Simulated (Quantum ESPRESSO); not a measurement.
## A series of single points on Ti3AlN

System: Ti3AlN (Pm-3m, 5 atoms in the cell).
Method: Kohn-Sham DFT of a periodic cell, PBE, SSSP 1.3 efficiency PBE, no spin polarisation (Quantum ESPRESSO 7.5).

The 7 runs differ only in the geometry, by an even scaling of the cell at fixed fractional positions. The structure derives from a Materials Project entry.

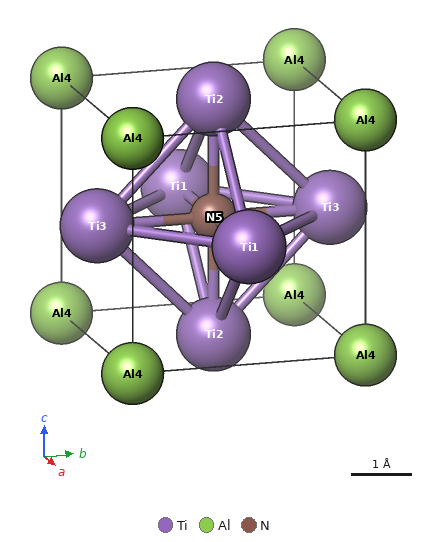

Figure 1. The structure of run 4 (ball-and-stick view of the cell of the calculation, seen slightly off an axis; atoms are numbered from 1 in the order of the input).

**Input of run 4**
```
&CONTROL
  calculation = 'scf'
  prefix = 'pwscf'
  outdir = './tmp'
  pseudo_dir = './pseudo'
  tprnfor = .true.
  tstress = .true.
  disk_io = 'nowf'
/
&SYSTEM
  ibrav = 0
  nat = 5
  ntyp = 3
  ecutwfc = 60
  ecutrho = 480
  nbnd = 31
  occupations = 'smearing'
  smearing = 'fd'
  degauss = 0.00367493
/
&ELECTRONS
  conv_thr = 1d-09
  electron_maxstep = 120
  mixing_beta = 0.5
/
ATOMIC_SPECIES
Ti    47.8670 ti_pbe_v1.4.uspp.F.UPF
Al    26.9815 Al.pbe-n-kjpaw_psl.1.0.0.UPF
N     14.0070 N.pbe-n-radius_5.UPF
CELL_PARAMETERS angstrom
   4.1170085867    0.0000000000    0.0000000000
   0.0000000000    4.1170085867    0.0000000000
   0.0000000000    0.0000000000    4.1170085867
ATOMIC_POSITIONS crystal
Ti     0.0000000000    0.5000000000    0.5000000000
Ti     0.5000000000    0.5000000000    0.0000000000
Ti     0.5000000000    0.0000000000    0.5000000000
Al     0.0000000000    0.0000000000    0.0000000000
N      0.5000000000    0.5000000000    0.5000000000
K_POINTS automatic
7 7 7 0 0 0
```

Command:
```bash
OMP_NUM_THREADS=1 pw.x -in pw.in > pw.out
```

Run 5 differs from it as follows:
```diff
-   4.1170085867    0.0000000000    0.0000000000
-   0.0000000000    4.1170085867    0.0000000000
-   0.0000000000    0.0000000000    4.1170085867
+   4.1442743388    0.0000000000    0.0000000000
+   0.0000000000    4.1442743388    0.0000000000
+   0.0000000000    0.0000000000    4.1442743388
```

**Results, with one run withheld**

| run | volume per atom (Å³) | free energy per atom, from the lowest run given (meV) | pressure (GPa) |
| --- | --- | --- | --- |
| 1 | 13.119 | 34.88 | 12.73 |
| 2 | 13.398 | 16.36 | 8.44 |
| 3 | 13.677 | 4.97 | 4.55 |
| 4 | 13.956 | 0.00 | 1.05 |
| 5 | 14.236 | ? | ? |
| 6 | 14.515 | 6.92 | −4.98 |
| 7 | 14.794 | 17.74 | −7.55 |

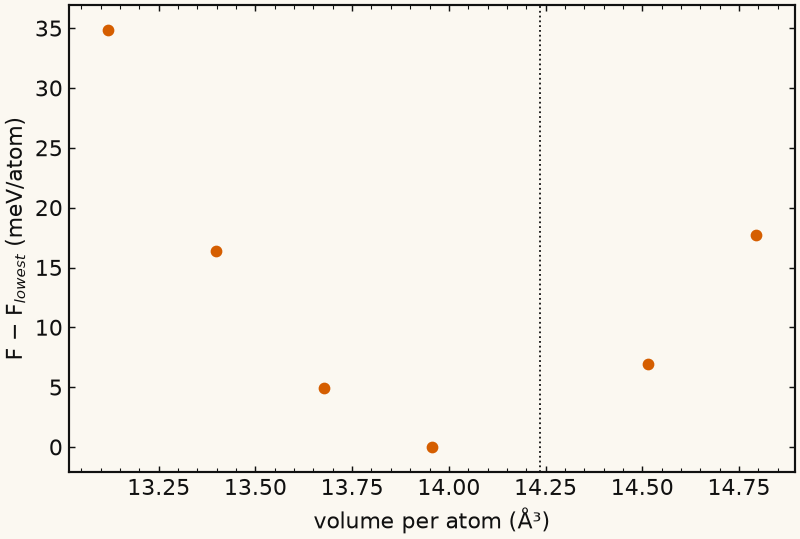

Figure 2. Free energy per atom of the runs given; the dotted line marks run 5.

Fit the runs given and predict run 5.

A cubic polynomial in V^(−2/3) (the Birch–Murnaghan form), fitted to the 6 runs given, misses them by under 0.01 meV per atom. With x = V^(−2/3) − 0.17307 Å⁻², it reads F = 0.64116 + 1460 x + 5.4216e+05 x² + 2.0469e+05 x³ (meV per atom). At run 5 it gives 0.84 meV per atom, and the run itself gives 0.84. The slope of the fit gives a pressure −dF/dV of −2.04 GPa there, and the run prints −2.12 GPa. The two needn't agree exactly: the fit is approximate, and the printed stress carries an error of its own. The fit has its minimum at 14.053 Å³ per atom, where V d²F/dV² gives 162 GPa: the bulk modulus at this level, since symmetry fixes the shape and the positions.

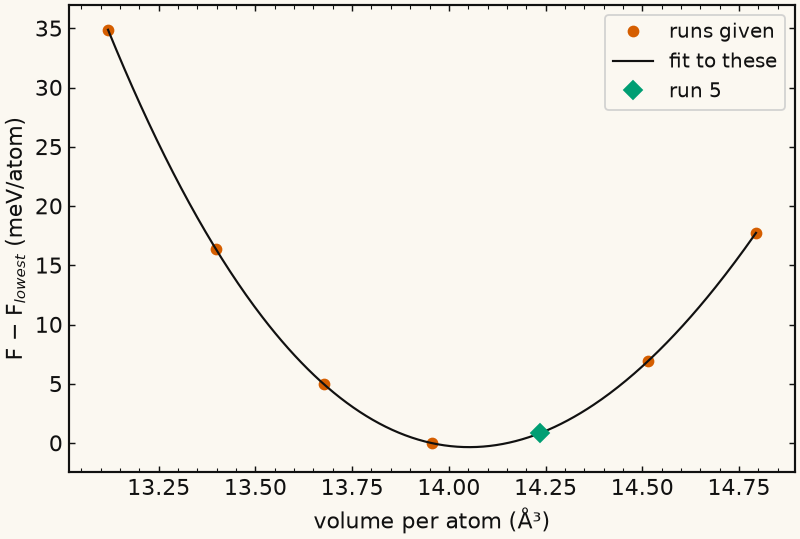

Figure 3. The fit and the withheld run.

**Some lines of the output (run 5)**
```
[...]
     total energy              =    -417.63434205 Ry
     total energy              =    -417.78673188 Ry
     total energy              =    -417.79613149 Ry
     total energy              =    -417.79753854 Ry
     total energy              =    -417.79762166 Ry
     total energy              =    -417.79762529 Ry
     total energy              =    -417.79762606 Ry
     total energy              =    -417.79762617 Ry
     total energy              =    -417.79762625 Ry
     the Fermi energy is    12.9173 ev
!    total energy              =    -417.79762625 Ry
     The total energy is F=E-TS. E is the sum of the following terms:
     Computing stress (Cartesian axis) and pressure
          total   stress  (Ry/bohr**3)                   (kbar)     P=      -21.17
```

Notes on the run: negative rho.

Timing: 7 timed runs behind this (PBE single point; inputs of 5 atoms) needed 63 to 84 s of wall time each (median 66 s), on one thread of Arm Neoverse V1. The hosts were shared with other jobs, which can slow a run.
